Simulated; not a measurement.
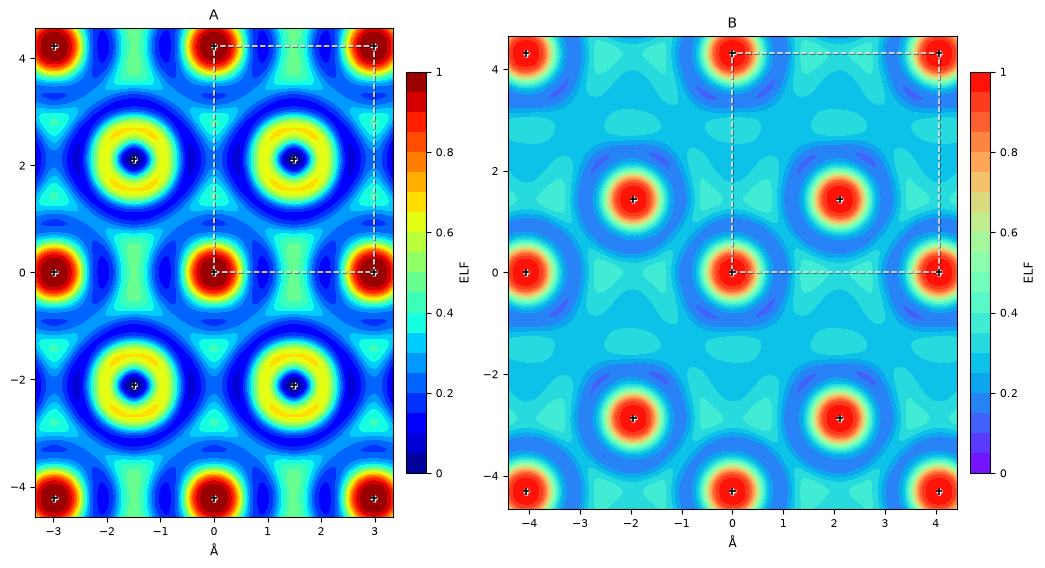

The ELF of 2 systems, each on a plane through atoms (crosses mark nuclei in the plane).

All numbers below come from Kohn-Sham DFT of a periodic cell, PBE, built-in PAW.

System 1: TiCo, the (110) plane of the conventional cell. Space group Pm-3m; a cell that goes back to a database of computed crystals (as listed there, or changed since), not necessarily the ambient phase; spin-polarised.

System 2: Co, the (110) plane of the conventional cell. Space group P-3m1; a cell that goes back to a database of computed crystals (as listed there, or changed since), not necessarily the ambient phase; not relaxed (largest force 0.5 eV/Å); spin-polarised.

```cif
data_structure
_symmetry_space_group_name_H-M 'P 1'
_symmetry_Int_Tables_number 1
_cell_length_a 2.4874
_cell_length_b 2.4874
_cell_length_c 4.0633
_cell_angle_alpha 90.000
_cell_angle_beta 90.000
_cell_angle_gamma 120.000
_cell_volume 21.77
loop_
_atom_site_label
_atom_site_type_symbol
_atom_site_fract_x
_atom_site_fract_y
_atom_site_fract_z
_atom_site_occupancy
Co1 Co 0.33333 0.66667 0.74014 1
Co2 Co 0.66667 0.33333 0.25986 1
```

Q: Which map belongs to which system?

A: Panel A is system 1, TiCo: the plane holds Co and Ti. Ti–Co (2.59 Å): the ELF is about 0.25 at the midpoint: no localised pair shows between them. Panel B is system 2, Co: the plane holds Co. Co–Co (2.42 Å): the ELF is about 0.25 at the midpoint; no shared electron pair shows on this line.

Cost: of two timed runs behind this (PBE single point; inputs of 2 atoms), the shorter took 2.4 s of wall time and the longer 6.7 s, on 2 threads of Arm Neoverse V1. Launch command: `dft run input.yaml --threads 2 --pin off --max-ram 5632MiB --backend cpu --events-out ev --progress --plain --runs-dir out`. The hosts were shared, so the times are rough. The program was a development build.
